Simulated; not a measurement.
## Electronic structure of Mg$_{16}$BO$_{16}$ (cell with a defect) in real space

Input

```
crystal:
  lattice:
    - [-4.2535896556, 4.2535896556, -4.2535896556]
    - [4.2535896556, 4.2535896556, 4.2535896556]
    - [4.2535896556, -4.2535896556, -4.2535896556]
  atoms:
    - { symbol: Mg, position: [0.25, 0.75, 0.0] }
    - { symbol: Mg, position: [0.0017606257, 0.0030112914, -0.0059376502], spin: 0.111 }
    - { symbol: Mg, position: [0.5, 0.75, 0.75] }
    - { symbol: Mg, position: [0.7509483824, 0.2437844198, -0.0059057415], spin: 0.111 }
    - { symbol: Mg, position: [0.25, 0.0, 0.75] }
    - { symbol: Mg, position: [0.5, 0.5, 0.0] }
    - { symbol: Mg, position: [0.0067618084, 0.2490033567, 0.745236506], spin: 0.111 }
    - { symbol: Mg, position: [0.75, 0.75, 0.5] }
    - { symbol: Mg, position: [0.5, 0.0, 0.5] }
    - { symbol: Mg, position: [0.75, 0.5, 0.75] }
    - { symbol: Mg, position: [0.0, 0.75, 0.25] }
    - { symbol: Mg, position: [0.25, 0.25, 0.5] }
    - { symbol: Mg, position: [0.0, 0.5, 0.5] }
    - { symbol: Mg, position: [0.75, 0.0, 0.25] }
    - { symbol: Mg, position: [0.5, 0.25, 0.25] }
    - { symbol: Mg, position: [0.2414461923, 0.4924743696, 0.2379417448], spin: 0.111 }
    - { symbol: O, position: [0.25, 0.5, 0.75] }
    - { symbol: O, position: [0.0, 0.75, 0.75] }
    - { symbol: O, position: [0.5, 0.5, 0.5] }
    - { symbol: O, position: [0.7614524995, -0.0081102367, 0.7466286931], spin: 0.111 }
    - { symbol: O, position: [0.25, 0.75, 0.5] }
    - { symbol: O, position: [0.5, 0.25, 0.75] }
    - { symbol: O, position: [0.0, 0.0, 0.5] }
    - { symbol: O, position: [0.75, 0.5, 0.25] }
    - { symbol: O, position: [0.5, 0.75, 0.25] }
    - { symbol: O, position: [0.75, 0.25, 0.5] }
    - { symbol: O, position: [-0.004750103, 0.4977842897, -0.0010725237], spin: 0.111 }
    - { symbol: O, position: [0.25, 0.0, 0.25] }
    - { symbol: O, position: [0.0089922088, 0.2632862945, 0.2537382314], spin: 0.111 }
    - { symbol: O, position: [0.75, 0.75, 0.0] }
    - { symbol: O, position: [0.5, 0.0, 0.0] }
    - { symbol: O, position: [0.2651927082, 0.2448178483, 0.0015860073], spin: 0.111 }
    - { symbol: B, position: [0.0006428521, 0.2462176013, -0.0172823453], spin: 0.111 }
  host:
    lattice:
      - [0.0, 2.1267948278, 2.1267948278]
      - [2.1267948278, 0.0, 2.1267948278]
      - [2.1267948278, 2.1267948278, 0.0]
    atoms:
      - { symbol: Mg, position: [0.0, 0.0, 0.0] }
      - { symbol: O, position: [0.5, 0.5, 0.5] }
basis:
  ecutwfc: 420
  xc_grid: 2
kpoints:
  mp_grid: { grid: [2, 2, 2], shift: [0.5, 0.5, 0.5] }
hamiltonian:
  xc: pbe
scf:
  occupations: { method: gaussian, width: 0.01 }
output:
  forces: true
  stress: false
  eigenvalues: true
  populations: true
  charged_corrections:
    defect_position: [0.0, 0.25, 0.0]
    epsilon: [[11.1915, 0.0, 0.0], [0.0, 11.1915, 0.0], [0.0, 0.0, 11.1915]]
  write_density: true
  write_potential: true
  elf: true
  volumetric_format: npy
magnetization:
  spin_polarized: true
relax:
  adjacent_minimum: "off"
  f_tol: 0.025
  max_steps: 45
```

Run with:

```sh
dft run input.yaml --threads 4 --pin off --max-ram 10240MiB --backend cpu --events-out ev --progress --plain --runs-dir out
```

The fields are those of the run's last geometry, not of the input's.

Spin-polarised.

Computed with DFT PBE, scalar-relativistic, plane waves, PAW.

The density is the valence pseudo-density of a PAW calculation; it isn't the true density close to the nuclei.

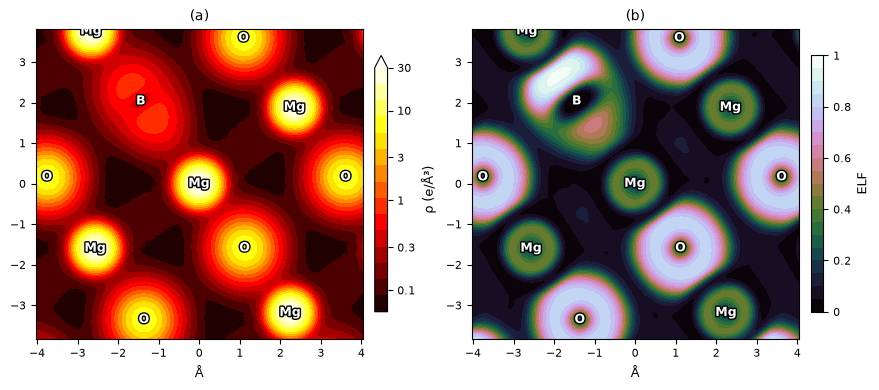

Figure 1. (a) valence pseudo-density; (b) electron localisation function on the (101̄) plane of the calculation cell.

**What does the map show?**

The plane passes through Mg, O and B nuclei.
Atoms just off the plane (O, 0.9 Å away) can leave unmarked features too.
Mg–B (2.13 Å): the density is about 0.41 e/Å³ at the midpoint; the ELF peaks at about 0.95 in the valence shell of B, 0.8 Å from its nucleus, and is about 0.75 at the midpoint.
Mg–O (1.95 Å): ρ at the midpoint is about 0.47 e/Å³; the ELF peaks at about 0.85 in the valence shell of O, 0.6 Å from its nucleus, and is about 0.30 at the midpoint: a closed-shell, largely ionic contact.
Mg–O (2.13 Å): ρ is about 0.32 e/Å³ halfway; the ELF peaks at about 0.85 in the valence shell of O, 0.6 Å from its nucleus, and is about 0.30 at the midpoint (an ionic contact with no shared pair).
Between the atoms the lowest density in this plane is 0.06 e/Å³.

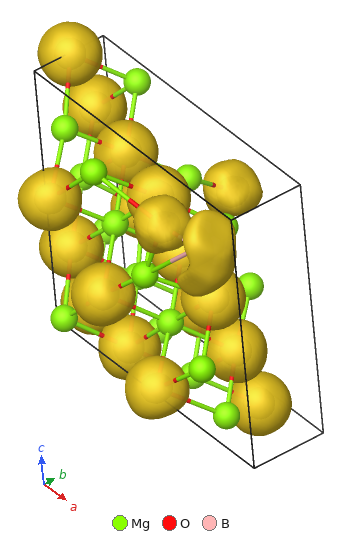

Figure 2. Isosurface of the ELF at 0.75 (yellow), seen slightly off an axis. Core shells and regions of very low density are left out. Sticks mark near contacts.

**Describe the localisation domains.**

At this value the surface marks out one region on O in which the atom's valence shell and bonds are merged, one region wrapped around B (its valence shell) and 15 regions wrapped around O (the valence shell of each), counted in one cell of 33 atoms. Any copies at cell faces, edges or corners count once.


B–O (1.29 Å): the ELF peaks at about 0.85 between the atoms. Mg–O (1.89 Å): the ELF peaks at about 0.90 in the valence shell of O, 0.7 Å from its nucleus, and is about 0.35 at the midpoint (a largely ionic contact).

**Does the calculation give a band gap?**

It is gapped, with a Kohn–Sham gap of 0.43 eV at the computed k-points, an upper bound to the gap of this method.

The PBE relaxation behind this (33 atoms in its input) needed 5 min of wall time on 4 threads of Intel Xeon Platinum 8488C (Sapphire Rapids), with a peak memory of 1.4 GiB. The machine was shared, and the program was a development build.
